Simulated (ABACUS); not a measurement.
Electronic-structure run of BN (part 2 of 2)

The same run, continued: BN (P6₃mc, 4 atoms in the cell); Kohn-Sham DFT of a periodic cell, PBE, PseudoDojo NC SR 0.5 PBE standard, no spin polarisation (ABACUS 3.10.1); cutoff 1142.88 eV, 10×10×5 k-mesh, fermi-dirac of 0.05 eV. The structure derives from a Materials Project entry.

Geometry of the input (Å; fractional positions):
```
2.5539  0.0000  0.0000
-1.2770  2.2118  0.0000
0.0000  0.0000  4.2269
N  0.3333  0.6667  0.1253
N  0.6667  0.3333  0.6253
B  0.3333  0.6667  0.4997
B  0.6667  0.3333  0.9997
```

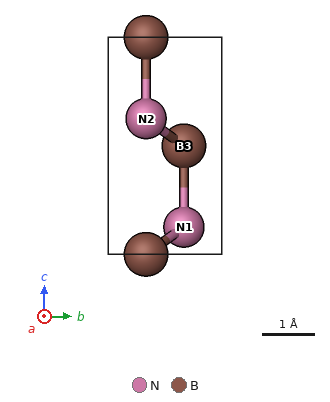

**Figure 1.** The structure as given in the input (ball-and-stick view of the cell of the calculation, along the a axis; atoms are numbered from 1 in the order of the input).

### Log, continued
```
----------------------------------------------------------

 PW ALGORITHM --------------- ION=   1  ELEC=   2--------------------------------

 Density error is 0.107746790285
                          Error Threshold = 0.00266204256066
----------------------------------------------------------
     Energy           Rydberg                 eV
----------------------------------------------------------
 E_KohnSham     -53.5833458700       -729.0388217362
 E_Harris       -54.4426573025       -740.7303535755
 E_Fermi        0.9347619630         12.7180889711
----------------------------------------------------------

 PW ALGORITHM --------------- ION=   1  ELEC=   3--------------------------------

 Density error is 0.00376387232276
                          Error Threshold = 0.000673417439284
----------------------------------------------------------
     Energy           Rydberg                 eV
----------------------------------------------------------
 E_KohnSham     -53.6057248719       -729.3433036781
 E_Harris       -53.4190004120       -726.8027870681
 E_Fermi        0.9333565819         12.6989677800
----------------------------------------------------------

 PW ALGORITHM --------------- ION=   1  ELEC=   4--------------------------------

 Density error is 5.59824483648e-05
                          Error Threshold = 2.35242020173e-05
----------------------------------------------------------
     Energy           Rydberg                 eV
----------------------------------------------------------
 E_KohnSham     -53.6061337724       -729.3488670542
 E_Harris       -53.5854163087       -729.0669915004
 E_Fermi        0.9415530194         12.8104860326
----------------------------------------------------------

 PW ALGORITHM --------------- ION=   1  ELEC=   5--------------------------------

 Density error is 1.62656422129e-06
                          Error Threshold = 3.4989030228e-07
----------------------------------------------------------
     Energy           Rydberg                 eV
----------------------------------------------------------
 E_KohnSham     -53.6061496196       -729.3490826667
 E_Harris       -53.6078568448       -729.3723106570
 E_Fermi        0.9425087832         12.8234898672
----------------------------------------------------------

 PW ALGORITHM --------------- ION=   1  ELEC=   6--------------------------------

 Density error is 1.86470010818e-08
                          Error Threshold = 1.01660263831e-08
----------------------------------------------------------
     Energy           Rydberg                 eV
----------------------------------------------------------
 E_KohnSham     -53.6061499860       -729.3490876527
 E_Harris       -53.6062024576       -729.3498015647
 E_Fermi        0.9427982668         12.8274284932
----------------------------------------------------------

 PW ALGORITHM --------------- ION=   1  ELEC=   7--------------------------------

 Density error is 3.42982013402e-09
                          Error Threshold = 1.16543756761e-10
----------------------------------------------------------
     Energy           Rydberg                 eV
----------------------------------------------------------
 E_KohnSham     -53.6061499890       -729.3490876927
 E_KS(sigma->0) -53.6061499890       -729.3490876927
 E_Harris       -53.6059976110       -729.3470144839
 E_band         3.7341504757         50.8057236583
 E_one_elec     9.0107073884         122.5969634924
 E_Hartree      7.2725312094         98.9478633311
 E_xc           -17.4604944391       -237.5622142685
 E_Ewald        -52.4288941477       -713.3317002478
 E_entropy(-TS) -0.0000000000        -0.0000000000
 E_descf        0.0000000000         0.0000000000
 E_exx          0.0000000000         0.0000000000
 E_Fermi        0.9428117562         12.8276120256
----------------------------------------------------------

 charge density convergence is achieved
 final etot is -729.34908769 eV
 EFERMI = 12.827612026 eV

 STATE ENERGY(eV) AND OCCUPATIONS    NSPIN == 1
 1/11 kpoint (Cartesian) = 0.0000 0.0000 0.0000 (2081 pws)
       1       -9.12351     0.00400000
       2       -5.01798     0.00400000
       3       0.325524     0.00400000
       4        9.04460     0.00400000
       5        9.04460     0.00400000
       6        10.8694     0.00400000
       7        11.1437     0.00400000
       8        11.1437     0.00400000
       9        19.5382    2.06337e-61
      10        19.5382    2.06337e-61
      11        19.7223    5.19782e-63
      12        20.6270    7.19772e-71
      13        21.7993    4.73003e-81
      14        23.0207        0.00000
      15        23.0207        0.00000
      16        27.1985        0.00000
      17        32.8287        0.00000
      18        32.8424        0.00000

 2/11 kpoint (Cartesian) = -0.039155 0.022606 0.0000 (2082 pws)
       1       -8.90778      0.0240000
       2       -4.85338      0.0240000
       3       0.539591      0.0240000
       4        8.08397      0.0240000
       5        8.65425      0.0240000
       6        10.3428      0.0240000
       7        10.6582      0.0240000
       8        10.9197      0.0240000
       9        19.2019    1.03193e-57
      10        19.9567    2.86717e-64
      11        20.0607    3.58449e-65
      12        21.3030    5.81116e-76
      13        22.4308    9.28521e-86
      14        23.1827        0.00000
      15        23.6327        0.00000
      16        26.8911        0.00000
      17        29.9923        0.00000
      18        32.3746        0.00000

 3/11 kpoint (Cartesian) = -0.078310 0.045213 0.0000 (2092 pws)
       1       -8.27095      0.0240000
       2       -4.39477      0.0240000
       3        1.16923      0.0240000
       4        5.93447      0.0240000
       5        7.81104      0.0240000
       6        8.48567      0.0240000
       7        10.0197      0.0240000
       8        10.3428      0.0240000
       9        18.7072    2.04456e-53
      10        20.4885    6.88990e-69
      11        20.8459    5.42122e-72
      12        22.0393    2.33481e-82
      13        23.2045        0.00000
      14        24.5040        0.00000
      15        25.1386        0.00000
      16        26.2200        0.00000
      17        28.2675        0.00000
      18        32.2481        0.00000

 4/11 kpoint (Cartesian) = -0.11747 0.067819 0.0000 (2102 pws)
       1       -7.25361      0.0240000
       2       -3.79473      0.0240000
       3        2.16338      0.0240000
       4        3.65148      0.0240000
       5        6.34259      0.0240000
       6        6.97938      0.0240000
       7        8.96371      0.0240000
       8        9.69282      0.0240000
       9        18.2648    1.42288e-49
      10        20.2774    4.70137e-67
      11        21.5085    9.52126e-78
      12        22.2868    1.65512e-84
      13        23.2500        0.00000
      14        25.8837        0.00000
      15        26.8426        0.00000
      16        26.8935        0.00000
      17        28.1091        0.00000
      18        32.0299        0.00000

 5/11 kpoint (Cartesian) = -0.15662 0.090425 0.0000 (2110 pws)
       1       -5.97948      0.0240000
       2       -3.50025      0.0240000
       3        2.07737      0.0240000
       4        3.36042      0.0240000
       5        4.47348      0.0240000
       6        6.41052      0.0240000
       7        7.63882      0.0240000
       8        9.21881      0.0240000
       9        17.9921    3.32460e-47
      10        19.4857    3.53536e-60
      11        21.7343    1.04079e-79
      12        22.7433    1.79480e-88
      13        23.2552        0.00000
      14        26.2236        0.00000
      15        27.0793        0.00000
      16        28.2689        0.00000
      17        29.8238        0.00000
      18        32.5984        0.00000

 6/11 kpoint (Cartesian) = 0.19578 0.33909 0.0000 (2100 pws)
       1       -5.07071      0.0120000
       2       -3.79662      0.0120000
       3        1.73367      0.0120000
       4        3.40608      0.0120000
       5        4.29477      0.0120000
       6        6.21115      0.0120000
       7        6.78685      0.0120000
       8        9.04852      0.0120000
       9        17.9106    8.48375e-47
      10        19.1300    2.17629e-57
      11        21.7643    2.85870e-80
      12        22.6009    1.54639e-87
      13        23.9792        0.00000
      14        25.5179        0.00000
      15        27.4983        0.00000
      16        28.7853        0.00000
      17        30.9162        0.00000
      18        32.9999        0.00000

[... levels at 5 further k points ...]

------------------------------------------------------------------------------------------
 TOTAL-FORCE (eV/Angstrom)
------------------------------------------------------------------------------------------
                        N1         0.0000000000         0.0000000000        -0.0150681718
                        N2         0.0000000000         0.0000000000        -0.0150681718
                        B1         0.0000000000         0.0000000000         0.0150681718
                        B2         0.0000000000         0.0000000000         0.0150681718
------------------------------------------------------------------------------------------

----------------------------------------------------------------
 TOTAL-STRESS (KBAR)
----------------------------------------------------------------
        -1.4088450371        -0.0000000000         0.0000000000
        -0.0000000000        -1.4088450371         0.0000000000
         0.0000000000        -0.0000000000        -9.8678252280
----------------------------------------------------------------
 TOTAL-PRESSURE: -4.228505 KBAR

 --------------------------------------------
 !FINAL_ETOT_IS -729.3490876927322688 eV
 --------------------------------------------
```

### Standard output
```
ABACUS v3.10.1

               Atomic-orbital Based Ab-initio Computation at UStc

 UNIFORM GRID DIM        : 30 * 30 * 48
 UNIFORM GRID DIM(BIG)   : 30 * 30 * 48
 ---------------------------------------------------------
 Self-consistent calculations for electrons
 ---------------------------------------------------------
 SPIN    KPOINTS         PROCESSORS  THREADS
 1       42              4           4
 ---------------------------------------------------------
 Use plane wave basis
 ---------------------------------------------------------
 ELEMENT NATOM       XC
 N       2
 B       2
 ---------------------------------------------------------
 Initial plane wave basis and FFT box
 ---------------------------------------------------------
 -------------------------------------------
 SELF-CONSISTENT :
 -------------------------------------------
 START CHARGE      : atomic
 ITER       ETOT/eV          EDIFF/eV         DRHO     TIME/s
 DA1     -7.27841857e+02   0.00000000e+00   4.2593e-01   0.98
 DA2     -7.29038822e+02  -1.19696457e+00   1.0775e-01   0.69
 DA3     -7.29343304e+02  -3.04481942e-01   3.7639e-03   0.60
 DA4     -7.29348867e+02  -5.56337607e-03   5.5982e-05   0.74
 DA5     -7.29349083e+02  -2.15612479e-04   1.6266e-06   0.84
 DA6     -7.29349088e+02  -4.98599088e-06   1.8647e-08   0.85
 DA7     -7.29349088e+02  -4.00569957e-08   3.4298e-09   0.80
----------------------------------------------------------------
 TOTAL-STRESS (KBAR)
----------------------------------------------------------------
        -1.4088450371        -0.0000000000         0.0000000000
        -0.0000000000        -1.4088450371         0.0000000000
         0.0000000000        -0.0000000000        -9.8678252280
----------------------------------------------------------------
 TOTAL-PRESSURE: -4.228505 KBAR
```

### Key numbers

```csv
quantity,value
outcome,converged
space group (tolerance 0.01 Å),P6₃mc (186)
electrons treated,16
free energy,−729.3491 eV
Fermi energy of the self-consistent step,12.828 eV
gap on the k-point mesh,5.46 eV
pressure,−0.42 GPa
largest force (length of the vector),0.015 eV/Å
hardware,"4 threads of Intel Xeon @ 2.90GHz (Ice Lake), 16 GiB of memory available, shared host"
wall time,6.5 s (CPU time 26 s)
peak memory,0.28 GiB
```
